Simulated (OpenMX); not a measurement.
**Energy of CaO along an even scaling of the cell**

System: CaO (Fm-3m, 2 atoms in the cell).
Method: Kohn-Sham DFT of a periodic cell, PBE, OpenMX 2013 PBE set, no spin polarisation (OpenMX 3.8.5).

The 7 runs differ only in the geometry, by an even scaling of the cell at fixed fractional positions. The structure derives from a Materials Project entry.

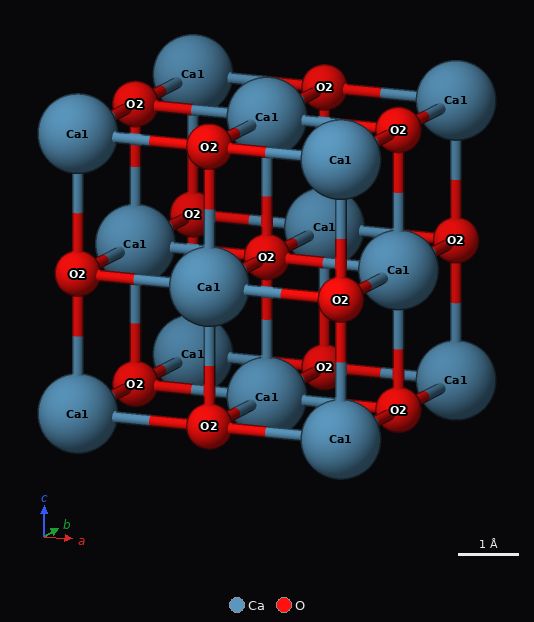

Figure 1. The structure of run 4 (ball-and-stick view of the cell 4 times as large as that of the calculation, set on its symmetry axes, seen slightly off an axis; atoms are numbered from 1 in the order of the input).

**Input of run 4**
```
System.CurrrentDirectory             ./
System.Name                          CaO
DATA.PATH                            ./DFT_DATA13
level.of.stdout                      1
level.of.fileout                     1
Species.Number                       2
<Definition.of.Atomic.Species
  Ca  Ca9.0-s3p2d1           Ca_PBE13
  O   O6.0-s2p2d1            O_PBE13
Definition.of.Atomic.Species>

Atoms.Number                         2
Atoms.SpeciesAndCoordinates.Unit     FRAC
<Atoms.SpeciesAndCoordinates
    1  Ca    0.0000000000    0.0000000000    0.0000000000   5.000  5.000
    2  O     0.5000000000    0.5000000000    0.5000000000   3.000  3.000
Atoms.SpeciesAndCoordinates>

Atoms.UnitVectors.Unit               Ang
<Atoms.UnitVectors
     0.0000000000    2.4035556960    2.4035556960
     2.4035556960    0.0000000000    2.4035556960
     2.4035556960    2.4035556960    0.0000000000
Atoms.UnitVectors>

scf.XcType                           GGA-PBE
scf.SpinPolarization                 off
scf.ElectronicTemperature            580.226
scf.energycutoff                     350.0
scf.maxIter                          100
scf.EigenvalueSolver                 band
scf.Kgrid                            11 11 11
scf.Mixing.Type                      rmm-diisk
scf.Init.Mixing.Weight               0.05
scf.Min.Mixing.Weight                0.001
scf.Max.Mixing.Weight                0.3
scf.Mixing.History                   25
scf.Mixing.StartPulay                8
scf.criterion                        1.0e-8
scf.stress.tensor                    on
MD.Type                              nomd
```

Command:
```bash
openmx CaO.dat -nt 1 > CaO.std
```

Lattice vectors (Å) and fractional positions of run 4:
```
   0.000000    2.403556    2.403556
   2.403556    0.000000    2.403556
   2.403556    2.403556    0.000000
Ca  0.000000  0.000000  0.000000
O   0.500000  0.500000  0.500000
```

Run 5 has the same physical settings and fractional positions; its lattice vectors (Å) are:
```
   0.000000    2.419474    2.419474
   2.419474    0.000000    2.419474
   2.419474    2.419474    0.000000
```

**Results, with one run withheld**

```csv
run,volume per atom (Å³),"free energy per atom, from the lowest run given (meV)",gap on the mesh (eV)
1,13.052,15.45,3.17
2,13.330,5.80,3.16
3,13.608,0.80,3.15
4,13.886,0.00,3.14
5,14.163,?,?
6,14.441,8.92,3.12
7,14.719,17.63,3.11
```

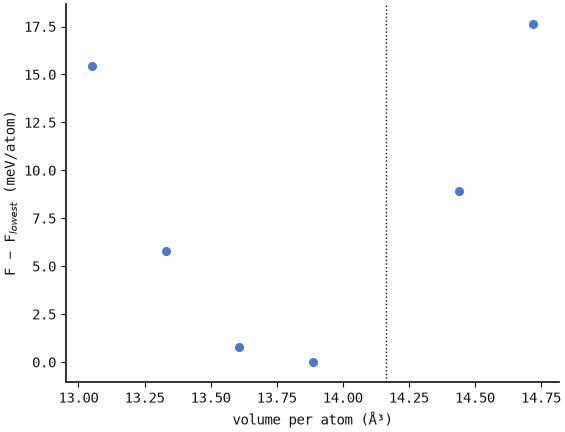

Figure 2. Free energy per atom of the runs given; the dotted line marks run 5.

Estimate the energy of run 5 from the others.

A cubic polynomial in V^(−2/3) (the Birch–Murnaghan form), fitted to the 6 runs given, misses them by at most 0.04 meV per atom. With x = V^(−2/3) − 0.17366 Å⁻², it reads F = −0.13 − 93.988 x + 3.4632e+05 x² + 1.7643e+06 x³ (meV per atom). At run 5 it gives 2.87 meV per atom, and the run itself gives 2.91. The fit has its minimum at 13.802 Å³ per atom, where V d²F/dV² gives 108 GPa: the bulk modulus at this level, since symmetry fixes the shape and the positions. The gap on the mesh goes, without turning, from 3.17 eV in run 1 to 3.11 eV in run 7; run 5 has 3.13 eV. These are gaps of this functional on this mesh, which can miss the band edges; they aren't the measured gap.

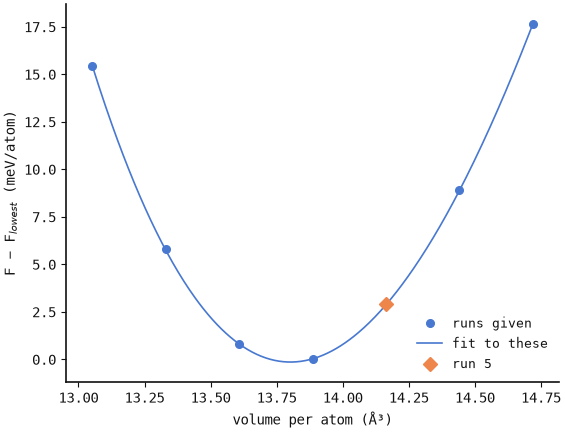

Figure 3. The fit and the withheld run.

**Some lines of the output (run 5)**
```
[...]
  Cell_Volume =    191.156577110424 (Bohr^3)
        Total energy (Hartree) at MD = 1
   kloop=0
   kloop=1
   kloop=665
```

Notes: With a small basis of atomic orbitals these values can differ much from converged plane-wave results.

Cost: 7 timed runs behind this (PBE single point; inputs of 2 atoms) took 1.8 to 2.3 min of wall time each (median 1.9 min), on one thread of Arm Neoverse V1. The hosts were shared, so the times are rough.
